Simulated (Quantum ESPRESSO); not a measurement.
# Relaxation of cell and atoms of SiO2 (part 2 of 2)

The same run, continued: SiO2 (P3₁21, 9 atoms in the cell); Kohn-Sham DFT of a periodic cell, PBE, PseudoDojo 0.5 SR PBE stringent (Quantum ESPRESSO 7.5); cutoff 1251.72 eV, 2×2×2 k-mesh, methfessel-paxton of 0.2 eV, collinear spins. The structure derives from a Materials Project entry. The run did not end well. The geometry was changed: volume scaled by 0.8.

Geometry of the input (Å; fractional positions):
```
4.5627  0.0000  0.0000
-2.2813  3.9514  0.0000
0.0000  0.0000  5.0420
Si 0.4689  0.0000  0.3333
Si 0.0000  0.4689  0.6667
Si 0.5311  0.5311  0.0000
O  0.8558  0.5866  0.8818
O  0.7308  0.1442  0.5484
O  0.4134  0.2692  0.2151
O  0.1442  0.7308  0.4516
O  0.5866  0.8558  0.1182
O  0.2692  0.4134  0.7849
```

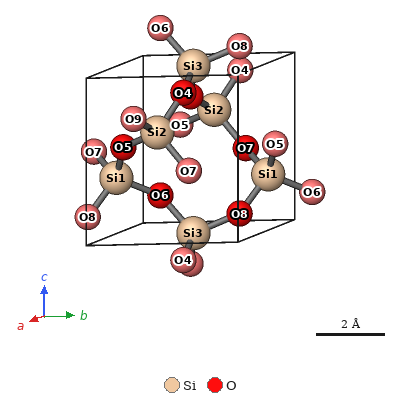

The structure (ball-and-stick view of the cell of the calculation, seen slightly off an axis; neighbours outside the cell are drawn fainter; atoms are numbered from 1 in the order of the input).

### What the program printed, continued
```
   -16.5653 -16.5602 -14.9291 -14.9258 -14.9199 -14.8891  -7.0690  -3.9805
    -3.9751  -3.3382  -3.3345  -2.3582  -0.4334  -0.4308  -0.3034   0.2478
     0.2502   0.4129   0.4149   0.7114   1.0277   2.0132   2.0169   2.1137
     9.9026   9.9060  11.1138  11.8070  11.8085  12.7318  13.5436  13.5479
    13.7481  14.8647  14.8649  16.0208

          k = 0.0000-0.5290-0.0000 (  9140 PWs)   bands (ev):

   -16.5440 -16.0861 -15.5013 -14.9756 -14.9447 -14.9369  -6.1295  -5.1134
    -3.6254  -3.1818  -3.1264  -2.3394  -0.7738  -0.6275  -0.3565   0.0068
     0.1663   0.5177   0.5423   1.1359   1.1996   1.4426   1.9467   2.1730
    10.1733  10.9483  11.6899  11.7276  12.4945  12.5746  13.2586  13.3615
    13.8927  14.6465  14.6671  14.7742

          k = 0.0000-0.5290-0.4175 (  9164 PWs)   bands (ev):

   -16.4850 -16.0571 -15.6086 -14.9954 -14.9365 -14.9301  -5.9742  -5.0190
    -4.1509  -3.0331  -2.7792  -2.6525  -0.9047  -0.8759  -0.1609   0.1691
     0.1765   0.7135   0.9722   1.0896   1.3552   1.3968   1.6185   2.0117
    10.7195  11.2800  11.6859  11.8787  12.2610  12.4899  12.6772  13.2329
    13.4499  13.8648  13.9801  14.7688

          k = 0.4582-0.2645-0.0000 (  9140 PWs)   bands (ev):

   -16.5398 -16.0889 -15.5082 -14.9775 -14.9478 -14.9263  -6.1243  -5.1193
    -3.6291  -3.1777  -3.1241  -2.3413  -0.7725  -0.6312  -0.3567   0.0096
     0.1644   0.5159   0.5449   1.1317   1.2014   1.4431   1.9473   2.1752
    10.1737  10.9453  11.6891  11.7238  12.4951  12.5806  13.2675  13.3602
    13.8878  14.6414  14.6690  14.7776

          k =-0.4582-0.2645 0.0000 (  9140 PWs)   bands (ev):

   -16.5424 -16.0872 -15.5040 -14.9762 -14.9459 -14.9329  -6.1276  -5.1156
    -3.6268  -3.1803  -3.1255  -2.3402  -0.7733  -0.6289  -0.3566   0.0078
     0.1656   0.5168   0.5435   1.1343   1.2003   1.4428   1.9469   2.1738
    10.1734  10.9472  11.6895  11.7262  12.4947  12.5769  13.2620  13.3610
    13.8909  14.6445  14.6678  14.7755

          k = 0.4582-0.2645-0.4175 (  9164 PWs)   bands (ev):

   -16.4801 -16.0600 -15.6155 -14.9994 -14.9371 -14.9206  -5.9681  -5.0255
    -4.1547  -3.0261  -2.7821  -2.6522  -0.9049  -0.8751  -0.1619   0.1703
     0.1793   0.7114   0.9671   1.0857   1.3510   1.4016   1.6192   2.0173
    10.7232  11.2767  11.6795  11.8771  12.2601  12.4931  12.6818  13.2309
    13.4502  13.8692  13.9833  14.7752

          k =-0.4582-0.2645-0.4175 (  9164 PWs)   bands (ev):

   -16.4832 -16.0582 -15.6112 -14.9968 -14.9367 -14.9265  -5.9719  -5.0215
    -4.1523  -3.0304  -2.7803  -2.6524  -0.9048  -0.8756  -0.1613   0.1694
     0.1776   0.7127   0.9703   1.0882   1.3535   1.3987   1.6188   2.0138
    10.7209  11.2788  11.6835  11.8781  12.2607  12.4911  12.6789  13.2321
    13.4500  13.8665  13.9813  14.7712

 ------ SPIN DOWN ----------

          k = 0.0000 0.0000 0.0000 (  9119 PWs)   bands (ev):

   -17.0092 -15.5460 -15.5383 -14.9292 -14.9081 -14.9017  -5.9856  -5.9788
    -3.1722  -3.1148  -2.9462  -2.9420  -0.6112  -0.6063  -0.4387  -0.1704
     0.7487   0.7499   0.7558   1.2320   1.2377   1.5778   1.8896   1.8928
     7.9873  11.3434  11.3449  11.7406  11.7461  12.9047  13.5305  14.2349
    14.6983  14.7029  15.1213  15.1310

          k = 0.0000-0.0000-0.4175 (  9102 PWs)   bands (ev):

   -16.5653 -16.5602 -14.9291 -14.9258 -14.9199 -14.8891  -7.0690  -3.9805
    -3.9751  -3.3382  -3.3345  -2.3582  -0.4334  -0.4308  -0.3034   0.2478
     0.2502   0.4129   0.4149   0.7114   1.0277   2.0132   2.0169   2.1137
     9.9026   9.9060  11.1138  11.8070  11.8085  12.7318  13.5436  13.5479
    13.7481  14.8647  14.8649  16.0208

          k = 0.0000-0.5290-0.0000 (  9140 PWs)   bands (ev):

   -16.5440 -16.0861 -15.5013 -14.9756 -14.9447 -14.9369  -6.1295  -5.1134
    -3.6254  -3.1818  -3.1264  -2.3394  -0.7738  -0.6275  -0.3565   0.0068
     0.1663   0.5177   0.5423   1.1359   1.1996   1.4426   1.9467   2.1730
    10.1733  10.9483  11.6899  11.7276  12.4945  12.5746  13.2586  13.3615
    13.8927  14.6465  14.6671  14.7742

          k = 0.0000-0.5290-0.4175 (  9164 PWs)   bands (ev):

   -16.4850 -16.0571 -15.6086 -14.9954 -14.9365 -14.9301  -5.9742  -5.0190
    -4.1509  -3.0331  -2.7792  -2.6525  -0.9047  -0.8759  -0.1609   0.1691
     0.1765   0.7135   0.9722   1.0896   1.3552   1.3968   1.6185   2.0117
    10.7195  11.2800  11.6859  11.8787  12.2610  12.4899  12.6772  13.2329
    13.4499  13.8648  13.9801  14.7688

          k = 0.4582-0.2645-0.0000 (  9140 PWs)   bands (ev):

   -16.5398 -16.0889 -15.5082 -14.9775 -14.9478 -14.9263  -6.1243  -5.1193
    -3.6291  -3.1777  -3.1241  -2.3413  -0.7725  -0.6312  -0.3567   0.0096
     0.1644   0.5159   0.5449   1.1317   1.2014   1.4431   1.9473   2.1752
    10.1737  10.9453  11.6891  11.7238  12.4951  12.5806  13.2675  13.3602
    13.8878  14.6414  14.6690  14.7776

          k =-0.4582-0.2645 0.0000 (  9140 PWs)   bands (ev):

   -16.5424 -16.0872 -15.5040 -14.9762 -14.9459 -14.9329  -6.1276  -5.1156
    -3.6268  -3.1803  -3.1255  -2.3402  -0.7733  -0.6289  -0.3566   0.0078
     0.1656   0.5168   0.5435   1.1343   1.2003   1.4428   1.9469   2.1738
    10.1734  10.9472  11.6895  11.7262  12.4947  12.5769  13.2620  13.3610
    13.8909  14.6445  14.6678  14.7755

          k = 0.4582-0.2645-0.4175 (  9164 PWs)   bands (ev):

   -16.4801 -16.0600 -15.6155 -14.9994 -14.9371 -14.9206  -5.9681  -5.0255
    -4.1547  -3.0261  -2.7821  -2.6522  -0.9049  -0.8751  -0.1619   0.1703
     0.1793   0.7114   0.9671   1.0857   1.3510   1.4016   1.6192   2.0173
    10.7232  11.2767  11.6795  11.8771  12.2601  12.4931  12.6818  13.2309
    13.4502  13.8692  13.9833  14.7752

          k =-0.4582-0.2645-0.4175 (  9164 PWs)   bands (ev):

   -16.4832 -16.0582 -15.6112 -14.9968 -14.9367 -14.9265  -5.9719  -5.0215
    -4.1523  -3.0304  -2.7803  -2.6524  -0.9048  -0.8756  -0.1613   0.1694
     0.1776   0.7127   0.9703   1.0882   1.3535   1.3987   1.6188   2.0138
    10.7209  11.2788  11.6835  11.8781  12.2607  12.4911  12.6789  13.2321
    13.4500  13.8665  13.9813  14.7712

     the Fermi energy is     4.1346 ev

!    total energy              =    -225.23839452 Ry
     estimated scf accuracy    <          3.5E-11 Ry
     smearing contrib. (-TS)   =       0.00000000 Ry
     internal energy E=F+TS    =    -225.23839452 Ry

     The total energy is F=E-TS. E is the sum of the following terms:
     one-electron contribution =    -106.18198723 Ry
     hartree contribution      =      78.74445831 Ry
     xc contribution           =     -60.96286054 Ry
     ewald contribution        =    -136.83800507 Ry

     total magnetization       =     0.00 Bohr mag/cell
     absolute magnetization    =     0.00 Bohr mag/cell

     convergence has been achieved in   8 iterations

     Forces acting on atoms (cartesian axes, Ry/au):

     atom    1 type  1   force =    -0.00143446   -0.00027947    0.00095808
     atom    2 type  2   force =     0.00024920   -0.00133373   -0.00154290
     atom    3 type  3   force =     0.00036525    0.00097460    0.00058336
     atom    4 type  4   force =    -0.00022533   -0.00011466   -0.00028736
     atom    5 type  4   force =    -0.00010816    0.00045941   -0.00040158
     atom    6 type  4   force =    -0.00034245    0.00136521   -0.00163880
     atom    7 type  4   force =     0.00013196   -0.00060858    0.00105021
     atom    8 type  4   force =     0.00026848   -0.00073389   -0.00007226
     atom    9 type  4   force =     0.00109549    0.00027112    0.00135125

     Total force =     0.004371     Total SCF correction =     0.000022

     Computing stress (Cartesian axis) and pressure

          total   stress  (Ry/bohr**3)                   (kbar)     P=        0.94
   0.00000547  -0.00000327  -0.00000094            0.80       -0.48       -0.14
  -0.00000327  -0.00000291   0.00000120           -0.48       -0.43        0.18
  -0.00000094   0.00000120   0.00001671           -0.14        0.18        2.46

     Energy error            =      4.4E-05 Ry
     Gradient error          =      1.6E-03 Ry/Bohr
     Cell gradient error     =      2.5E+00 kbar

     number of scf cycles    =  15
     number of bfgs steps    =  14

     enthalpy           old  =    -225.2383500500 Ry
     enthalpy           new  =    -225.2383945190 Ry

     CASE: enthalpy          _new < enthalpy          _old

     new trust radius        =       0.0070377669 bohr
     new conv_thr            =            7.4E-11 Ry

     new unit-cell volume =    792.21667 a.u.^3 (   117.39440 Ang^3 )
     density =      2.54961 g/cm^3

CELL_PARAMETERS (bohr)
   9.409318486  -0.000278126  -0.000079341
  -4.704900107   8.148232189   0.000127204
  -0.000088241   0.000112413  10.333080752

ATOMIC_POSITIONS (bohr)
Si1              4.4463700791       -0.0002008456        3.4447006308
Si2             -2.2235514283        3.8505106680        6.8881738604
Si3              2.4811977429        4.2975128505        0.0002542236
O                5.2362255743        4.7860728099        9.0745889864
O                6.2315205607        1.2204295078        5.6301323188
O                2.6455693481        2.1420333045        2.1853311709
O               -2.0590376649        6.0064138017        4.7032443181
O                1.5268838012        6.9273952154        1.2584208179
O                0.5321425396        3.3620985917        8.1476681326

     NEW-OLD atomic charge density approx. for the potential
     New effective cutoffs (rho, wfc):  312.74   78.18

     Check: negative core charge=   -0.000002
     Generating pointlists ...

     Self-consistent Calculation

     iteration #  1     ecut=    92.00 Ry     beta= 0.30
     Davidson diagonalization with overlap
     ethr =  1.00E-06,  avg # of iterations =  4.0

     Threshold (ethr) on eigenvalues was too large:
     Diagonalizing with lowered threshold

     Davidson diagonalization with overlap
     ethr =  7.92E-08,  avg # of iterations =  1.1

     total energy              =    -225.23842346 Ry
     estimated scf accuracy    <       0.00003924 Ry

     total magnetization       =     0.00 Bohr mag/cell
     absolute magnetization    =     0.00 Bohr mag/cell

     iteration #  2     ecut=    92.00 Ry     beta= 0.30
     Davidson diagonalization with overlap
     ethr =  8.17E-08,  avg # of iterations =  1.0

     total energy              =    -225.23841916 Ry
     estimated scf accuracy    <       0.00001180 Ry

     total magnetization       =    -0.00 Bohr mag/cell
     absolute magnetization    =     0.00 Bohr mag/cell

     iteration #  3     ecut=    92.00 Ry     beta= 0.30
     Davidson diagonalization with overlap
     ethr =  2.46E-08,  avg # of iterations =  2.0

     total energy              =    -225.23842095 Ry
     estimated scf accuracy    <       0.00000059 Ry

     total magnetization       =     0.00 Bohr mag/cell
     absolute magnetization    =     0.00 Bohr mag/cell

     iteration #  4     ecut=    92.00 Ry     beta= 0.30
     Davidson diagonalization with overlap
     ethr =  1.22E-09,  avg # of iterations =  1.4

     total energy              =    -225.23842101 Ry
     estimated scf accuracy    <       0.00000008 Ry

     total magnetization       =     0.00 Bohr mag/cell
     absolute magnetization    =     0.00 Bohr mag/cell

     iteration #  5     ecut=    92.00 Ry     beta= 0.30
     Davidson diagonalization with overlap
     ethr =  1.56E-10,  avg # of iterations =  1.4

     total energy              =    -225.23842101 Ry
     estimated scf accuracy    <       0.00000001 Ry

     total magnetization       =    -0.00 Bohr mag/cell
     absolute magnetization    =     0.00 Bohr mag/cell

     iteration #  6     ecut=    92.00 Ry     beta= 0.30
     Davidson diagonalization with overlap
     ethr =  2.38E-11,  avg # of iterations =  2.0

     total energy              =    -225.23842102 Ry
     estimated scf accuracy    <          3.7E-10 Ry

     total magnetization       =     0.00 Bohr mag/cell
     absolute magnetization    =     0.00 Bohr mag/cell

     iteration #  7     ecut=    92.00 Ry     beta= 0.30
     Davidson diagonalization with overlap
```

### What the run reported

```csv
quantity,value
outcome,stopped at the time limit
space group (tolerance 0.01 Å),P3₁21 (152)
wall time,25 min
peak memory,0.24 GiB
```

### Diagnosis

The run was cut off by its time limit, so the output is incomplete. The record of the run, not the program, notes: negative rho. Points of doubt noted for this run: coarse mesh.

Hardware used: one thread of Arm Neoverse V1. The host was shared with other jobs.
